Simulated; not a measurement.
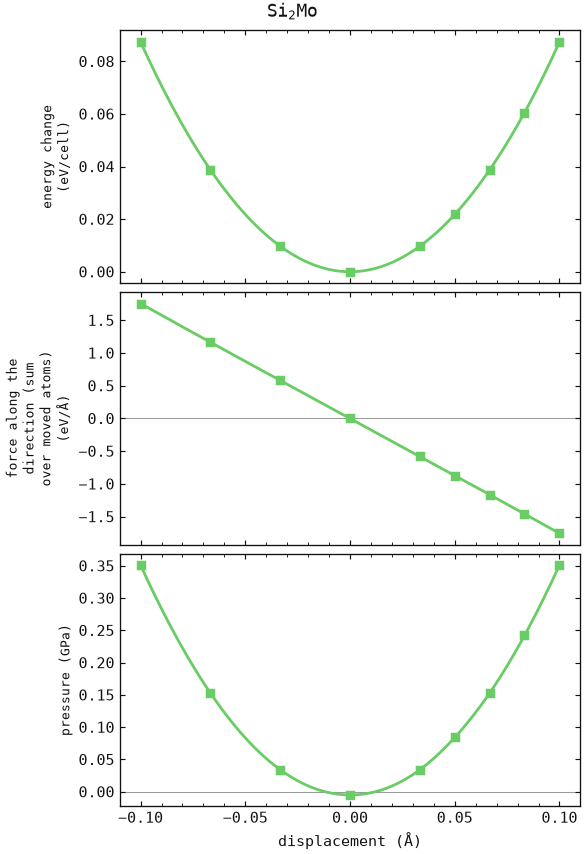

The picture above shows the energy change, force along the direction (sum over moved atoms) and pressure against displacement for Si₂Mo, space group P6_222 (No. 180).

The given structure:
```xyz
9
Lattice="4.5744 0.0000 0.0000 -2.2872 3.9616 0.0000 0.0000 0.0000 6.5666" Properties=species:S:1:pos:R:3 pbc="T T T"
Si   -1.1608    3.3112    5.4721
Si    1.1265    0.6504    1.0944
Si    2.2872    2.6609    3.2833
Si    3.4480    0.6504    5.4721
Si    1.1608    3.3112    1.0944
Si    0.0000    1.3007    3.2833
Mo    2.2872    0.0000    3.2833
Mo   -1.1436    1.9808    1.0944
Mo    1.1436    1.9808    5.4721
```

Method: one atom of a crystal moved along a line, all else fixed, by plane-wave density functional theory with PAW datasets, free energies less that of the undisturbed cell, pressure positive in compression; scalar-relativistic. Level: PBEsol, no spin polarisation.

```json
{"setting": "wave cutoff", "value": "420 eV"}
{"setting": "k mesh", "value": "12×12×6"}
{"setting": "occupations", "value": "Gaussian"}
{"setting": "smearing width", "value": "0.15 eV"}
{"setting": "k shift", "value": "(0, 0, 0) (mesh steps)"}
{"setting": "start", "value": "relaxed"}
{"setting": "moved atom", "value": "7"}
{"setting": "direction", "value": "(0.7071, -0.7071, 0) (Cartesian unit vector)"}
```

The points at displacement −0.0667, 0.0333 and 0.1 follow from computed ones by symmetry.

> Is the starting structure at a minimum along this coordinate?

Yes: the energy rises on both sides of the starting structure, which is therefore a minimum along this path.

> How does the force along the direction (sum over moved atoms) vary with displacement?

It falls from 1.76 eV/Å at displacement −0.1000 Å to −1.76 eV/Å at 0.1000 Å, and changes sign near 0.000 Å.

Run times: 6 of the runs behind this (PBEsol single point; inputs of 9 atoms) took 34 s to 2.7 min of wall time each (median 2.6 min), on 2 threads of Intel Xeon at 2.5 GHz (Skylake/Cascade Lake). Launch command: `dft run input.yaml --threads 2 --pin off --max-ram 5120MiB --backend cpu --events-out ev --progress --plain --runs-dir out`. The hosts were shared with other jobs. The program was a development build.
